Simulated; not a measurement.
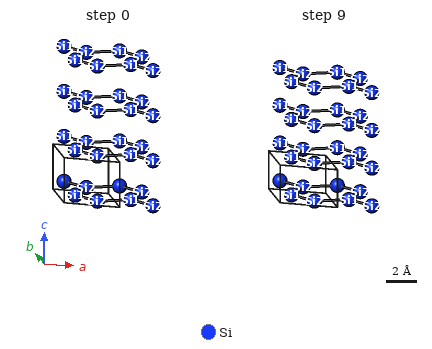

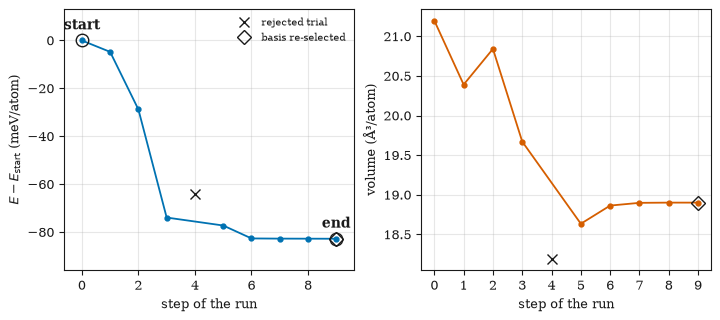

First and last geometry of a relaxation of crystalline Si (a generated structure, set up in P6/mmm), with the history of the run. A ball-and-stick model of the cell of the calculation, repeated 2 × 2 × 3 with one cell outlined, seen slightly off an axis.

Case: C → Si on all its sites, cell and atoms relaxed.

Method: DFT PBE+D3(BJ), scalar-relativistic, plane waves, PAW.

The input:
```yaml
crystal:
  lattice:
    - [3.9591553706, 0.0, 0.0]
    - [-1.9795776853, 3.4287291285, 0.0]
    - [0.0, 0.0, 3.1232425778]
  atoms:
    - { symbol: Si, position: [0.3333333333, 0.6666666667, 0.0] }
    - { symbol: Si, position: [0.6666666667, 0.3333333333, 0.0] }
basis:
  ecutwfc: 420
kpoints:
  mp_grid: { grid: [12, 12, 14] }
hamiltonian:
  xc: pbe
  dispersion: d3bj
scf:
  occupations: { method: gaussian, width: 0.1 }
output:
  forces: true
  stress: true
  eigenvalues: true
relax:
  adjacent_minimum: "off"
  f_tol: 0.01
  max_steps: 60
  cell: { stress_tol: 0.1 }
```

Launched with:
```bash
dft run input.yaml --threads 1 --pin off --max-ram 2560MiB --backend cpu --events-out ev --progress --plain --runs-dir out
```

Q: Read the history and describe the run.

A: It converged. The atoms keep their places relative to the cell (all moves are under 0.005 Å). The volume changes by −10.8 %, with a = b 3.959 → 4.084 Å (+3.2 %), c 3.123 → 2.617 Å (−16.2 %). Among the contacts that change: Si1–Si1 3.123 → 2.617 Å, Si1–Si2 2.286 → 2.358 Å. The space group stays P6/mmm (No. 191). Over 7 accepted moves (9 points after the start) the energy falls by 82.8 meV per atom. All forces vanish by symmetry, so only the cell relaxes. Pressure: 0.27 GPa at the start and 0.01 GPa at the end. The line search rejected the trial step at point 4 of the run, counted from 0. The SCF was repeated once at an unchanged geometry on a basis and grid sized afresh for the cell, which shifted the energy by less than 0.05 meV per atom at most. Cost: 32 s on 1 thread of Arm Neoverse V2, on a shared host, peak memory 0.34 GiB.

| step | E − E(0), meV/atom | pressure, GPa | volume, Å³/atom | note |
| --- | --- | --- | --- | --- |
| 0 | 0.00 | 0.27 | 21.199 |  |
| 1 | -4.76 | 1.64 | 20.392 |  |
| 2 | -28.79 | -5.12 | 20.842 |  |
| 3 | -73.90 | -3.14 | 19.672 |  |
| 4 | -63.95 | 3.49 | 18.196 | rejected |
| 5 | -77.23 | 1.45 | 18.635 |  |
| 6 | -82.62 | 0.16 | 18.865 |  |
| 7 | -82.70 | 0.04 | 18.899 |  |
| 8 | -82.72 | 0.01 | 18.902 |  |
| 9 | -82.75 | 0.01 | 18.902 | same geometry, new basis |
